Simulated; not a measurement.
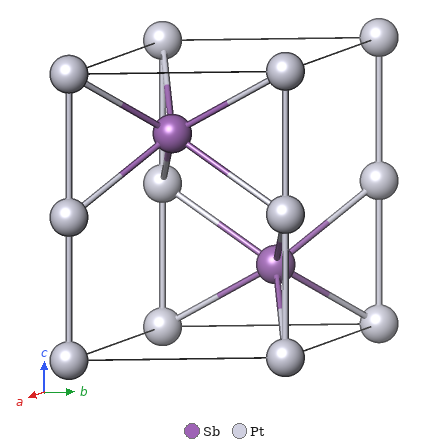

System: SbPt, space group P6_3/mmc (No. 194). The picture shows the conventional cell.

The cell holds 4 atoms.

Calculation: volume and cell lengths of one structure relaxed by several density functionals; plane waves with PAW datasets, Γ-centred k mesh. All runs: no spin polarisation.

| setting | value |
| --- | --- |
| occupations | Gaussian |
| smearing width | 0.1 eV |

The space group named is that of the starting cell.

What does the calculation give for the volume by functional? The cases: PBE; PBEsol; PBE+D3(BJ).

PBEsol gives 20.596 Å³/atom, PBE+D3(BJ) 20.681 Å³/atom and PBE 21.464 Å³/atom.

```csv
functional,volume (Å³/atom)
PBE,21.464
PBEsol,20.596
PBE+D3(BJ),20.681
```

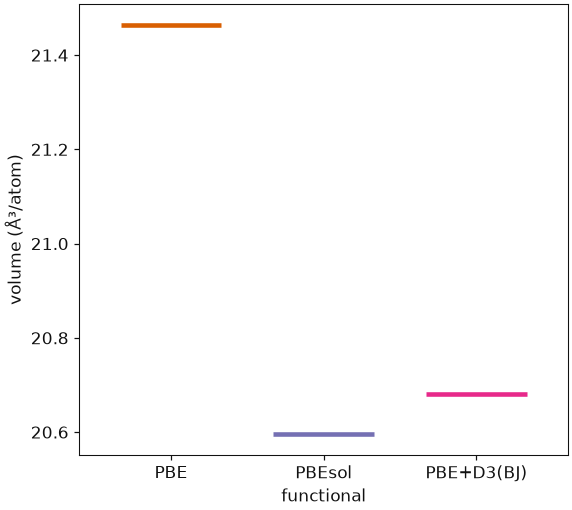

Time and hardware: 3 of the runs behind this (inputs of 4 atoms) took 57 to 61 s of wall time each, on one thread of Intel Xeon Platinum 8488C (Sapphire Rapids). The hosts were shared, and the program was a development build.
